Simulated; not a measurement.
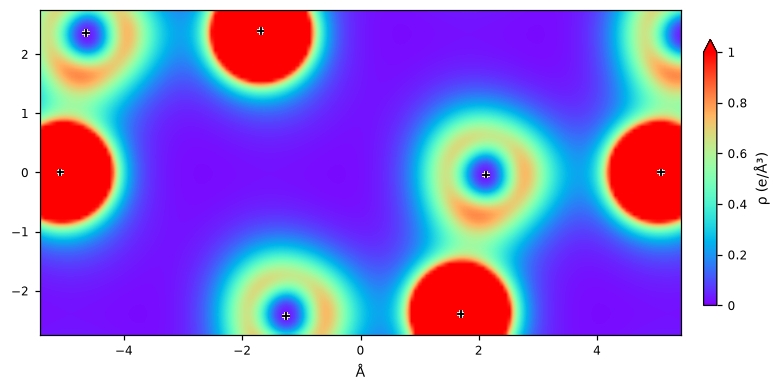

The valence pseudo-density on a plane through atoms (crosses mark nuclei in the plane).

Level of theory: DFT r2SCAN, scalar-relativistic, plane waves, PAW.

Candidates:
A. InP, a = 7.18 Å, b = 4.14 Å, c = 4.14 Å, α = 90.00°, β = 125.26°, γ = 90.00°. Space group Cm; changed on purpose from its base cell (atom 2 (P) moved by (-0.300, -0.300) A along [1 1 0] and z); not relaxed (largest force 1.7 eV/Å); computed pressure about 4 GPa in this cell.
B. Hf2S, a = 3.30 Å, b = 3.30 Å, c = 11.57 Å, α = 90.00°, β = 90.00°, γ = 120.00°. Space group P6₃/mmc; a structure from a database of computed crystals, not necessarily the ambient phase; changed on purpose from its base cell (volume × 0.94, shape and atoms relaxed); computed pressure about 10 GPa in this cell.
C. Al2Ru, a = 4.74 Å, b = 8.05 Å, c = 8.84 Å, α = 90.00°, β = 90.00°, γ = 90.00°. Space group Fddd; a cell that goes back to a database of computed crystals (as listed there, or changed since), not necessarily the ambient phase; computed pressure about −4 GPa in this cell; computed without spin polarisation.

Q: Which candidate gave the map?

A: Candidate A: InP on the (111) plane of the conventional cell, which holds In and P. In–P (2.40 Å): ρ at the midpoint is about 0.57 e/Å³.

Wall time of the runs: r2SCAN single point (2 runs, 2 to 6 atoms), 24 s to 4.3 min each; r2SCAN fixed-volume relaxation (6 atoms), 5.1 min. They ran on one thread of Intel Xeon at 2.7 GHz. Launch command: `dft run input.yaml --threads 1 --pin off --max-ram 2560MiB --backend cpu --events-out ev --progress --plain --runs-dir out`. This isn't a like-for-like benchmark. The hosts were shared with other jobs. The program was a development build.
